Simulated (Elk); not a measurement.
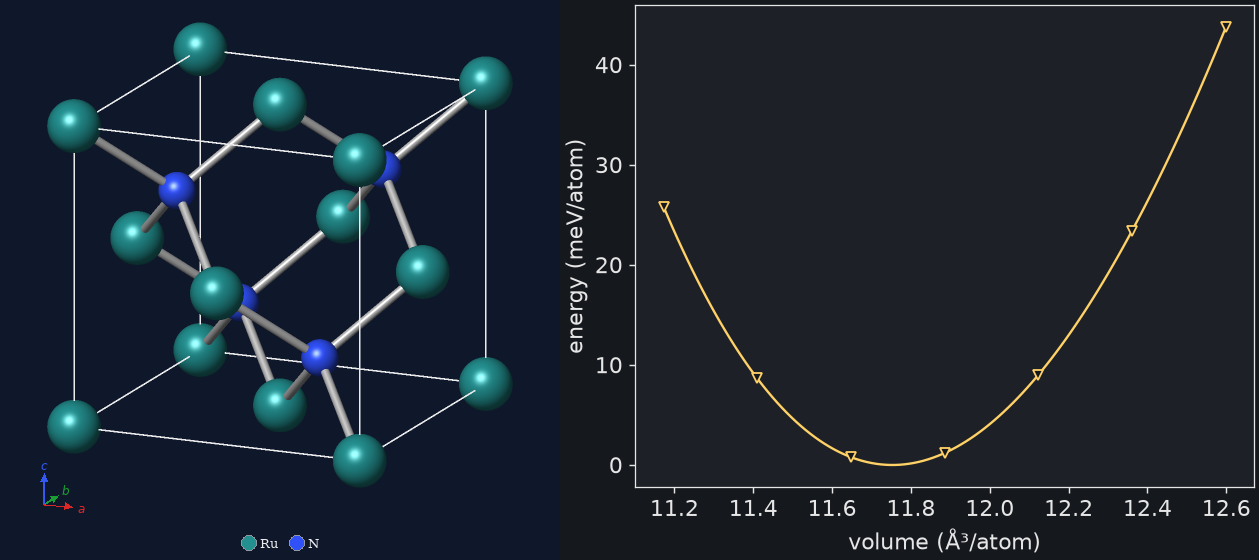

The picture above shows the energy against volume for RuN, space group F-43m (No. 216). The conventional cell is drawn beside the plot.

The given structure:
```xyz
2
Lattice="0.0000 2.2821 2.2821 2.2821 0.0000 2.2821 2.2821 2.2821 0.0000" Properties=species:S:1:pos:R:3 pbc="T T T"
Ru    0.0000    0.0000    0.0000
N     1.1411    1.1411    1.1411
```

Method: all-electron LAPW DFT, no spin polarisation; energies at scaled volumes of the given cell, shape and fractions fixed, counted from the fit's minimum, third-order Birch-Murnaghan fit (Elk 11.2.3 (patched build)). Level: PBE.

k mesh 10×10×10; occupations Fermi–Dirac; smearing width 0.05 eV; potentials APW+lo converged; program settings rgkmax 10.

This calculation gives: equilibrium volume 11.75 Å³/atom and bulk modulus 262 GPa.

Now Ru is replaced by Al on all its sites, which gives AlN in the same structure. Predict the effect.

The equilibrium volume falls from 11.75 to 10.67 Å³/atom (−9.2 %) and the bulk modulus falls from 262 to 193 GPa (−26 %).

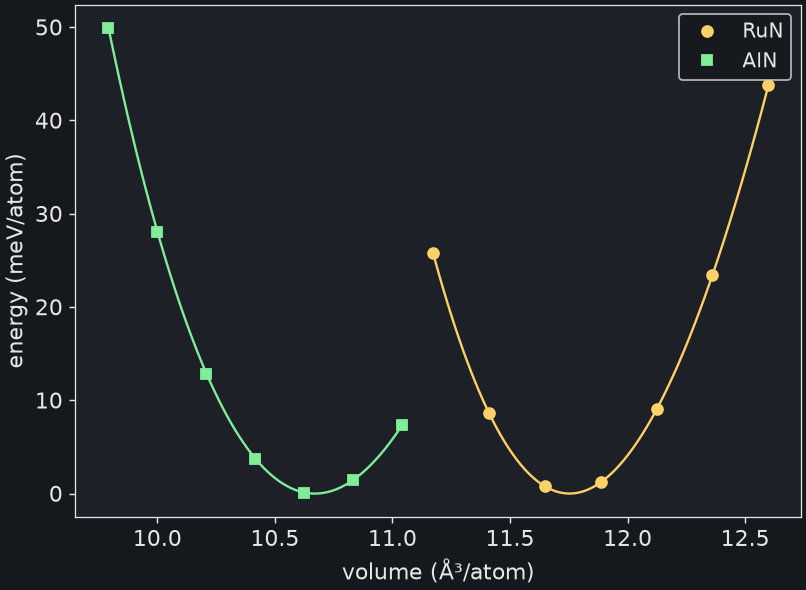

The two results together.

V0 and the bulk modulus come from third-order Birch–Murnaghan fits.

Of two timed runs behind this (PBE single point; inputs of 2 atoms), the shorter took 13 min of wall time and the longer 17 min, on 2 to 4 threads of AMD EPYC 9R45 (Zen 5) or Arm Neoverse V2. Launch command of the longer: `OMP_NUM_THREADS=4 elk`. The hosts were shared with other jobs, which can slow a run.
